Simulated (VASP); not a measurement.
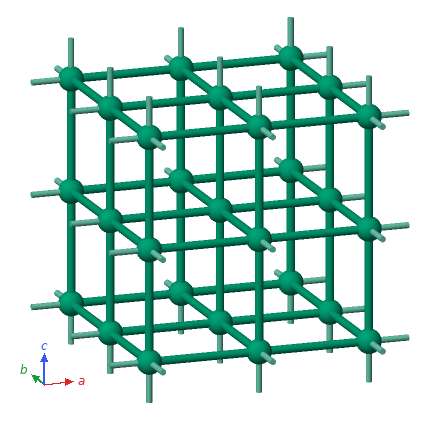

The picture shows a finite piece of the underlying net of a crystal structure, nodes on the atoms' positions. Nodes are coloured by topological kind. Short stubs are edges that leave the cut-out.

What net is this?

A uninodal 6-connected, three-periodic net. It is the pcu net, known from NaCl, ReO3 and the B-X framework of perovskite.

Give point symbol and coordination sequence.

4¹²·6³, sequence 6, 18, 38, 66, 102.

The net was derived as follows. SnS (space group Fm-3m, No. 225): an entry of the Crystallography Open Database, as set up for an electronic-structure calculation. Bonds are taken as S–Sn below 3.3 Å. Simplification: prune 0- and 1-connected atoms, fold 2-connected ones into links. Sn and S are 6-connected nodes.

Run time: the PBEsol single point behind this (2 atoms in its input) took 14 s of wall time on one MPI rank of Intel Xeon Platinum 8488C (Sapphire Rapids). Launch command: `mpirun -np 1 vasp_std > vasp.out`. The host was shared, so the time is rough.
